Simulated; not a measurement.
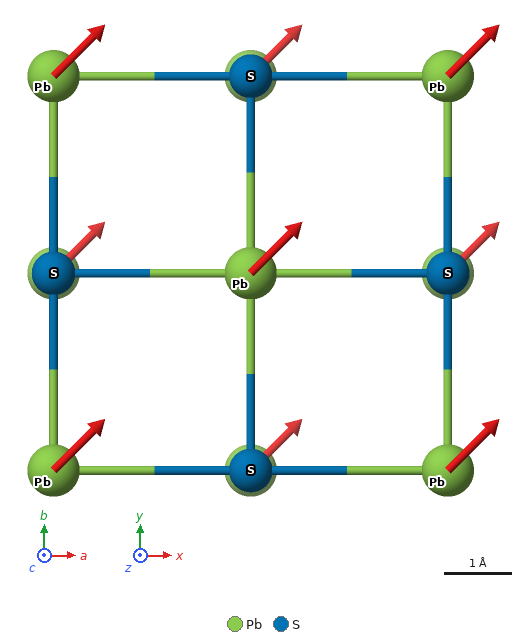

Energy scan for solid PbS (Fm-3m), in which the whole Pb sublattice is shifted rigidly, along Cartesian [1 1 0], all else fixed. The picture shows the reference cell. The red arrows give the direction of positive displacement. The picture is a ball-and-stick view of the conventional cell (4 times the calculation's cell), seen along the c axis. Lengths and directions refer to the drawn axes.

Method: DFT PBE, scalar-relativistic, plane waves, PAW. Set-up: plane-wave cutoff 420 eV; k-point mesh 10 × 10 × 10; occupations gaussian; smearing width 0.03 eV; no spin polarisation. Energies (free energies at the smearing named) are counted from the cell as listed in its source, which wasn't relaxed.

```
Pb S
1.0
     0.00000    2.96500    2.96500
     2.96500    0.00000    2.96500
     2.96500    2.96500    0.00000
Pb S
1 1
Cartesian
  0.0000 0.0000 0.0000
  2.9650 2.9650 2.9650
```

Predict the energy profile (the displacement: −0.1000, −0.0750, −0.0500, −0.0250, 0.0000, 0.0125, 0.0250, 0.0375, 0.0500, 0.0625, 0.0750, 0.0875, 0.1000 Å).

Answer.
```csv
displacement (Å),E − E(ref) (meV/cell)
−0.1000,3.06
−0.0750,1.64
−0.0500,0.70
−0.0250,0.17
0.0000,0.00
0.0125,0.04
0.0250,0.17
0.0375,0.39
0.0500,0.70
0.0625,1.12
0.0750,1.64
0.0875,2.29
0.1000,3.06
```

Points that are alike by symmetry were computed once.

The lowest computed point lies at the displacement 0.00 Å (0.00 meV/cell). The end points stand at 3.06 meV/cell (−0.10 Å) and 3.06 meV/cell (0.10 Å). The curvature at zero is about 0.55 eV/Å² per cell. The well is symmetric. At the highest point the shortest interatomic distance is 2.90 Å, against 2.96 Å in the reference. The distortion takes the space group from Fm-3m to Imm2.

The computed profile (hollow markers are points alike by symmetry):

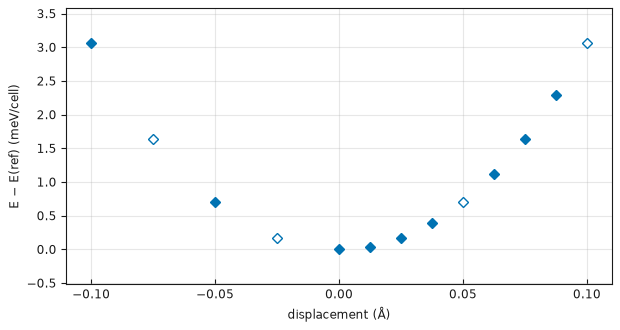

Run times: 9 of the runs behind this (PBE single point; inputs of 2 atoms) took 2.2 to 26 s of wall time each (median 20 s), on one thread of Arm Neoverse N1 or Arm Neoverse V2. Launch command: `dft run input.yaml --threads 1 --pin off --max-ram 2560MiB --backend cpu --events-out ev --progress --plain --runs-dir out`. The hosts were shared, so the times are rough. The program was a development build.
